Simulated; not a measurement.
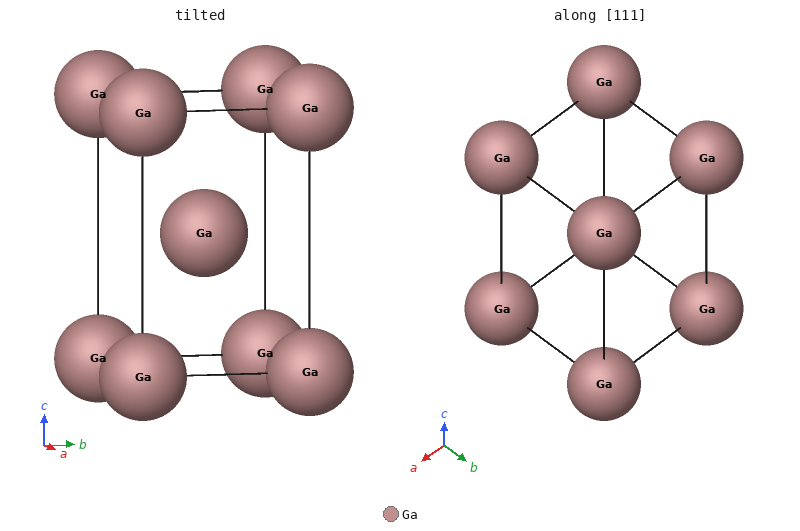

A spheres-only rendering, viewed slightly off an axis and along [111]. The edges of the conventional unit cell are marked. Cell: a = 2.808 Å, b = 2.808 Å, c = 4.324 Å, α = 90.00°, β = 90.00°, γ = 90.00°.

Explain the picture.

- The element is gallium.
- Space group I4/mmm (No. 139), lattice body-centred tetragonal.
- The cell holds two atoms.

The structure comes from a structure as deposited in the Crystallography Open Database. The cell was then strained or its atoms displaced on purpose. It was run through an electronic-structure code as a DFT input.

At this level of theory the cell isn't at rest (compressed, at 7 GPa), so its distances can differ from those at equilibrium, the more so the softer the solid.

The run behind this took 13 s of wall time on one thread of Arm Neoverse V1, with a peak memory of 0.47 GiB. The host was shared with other jobs. The program was a development build.
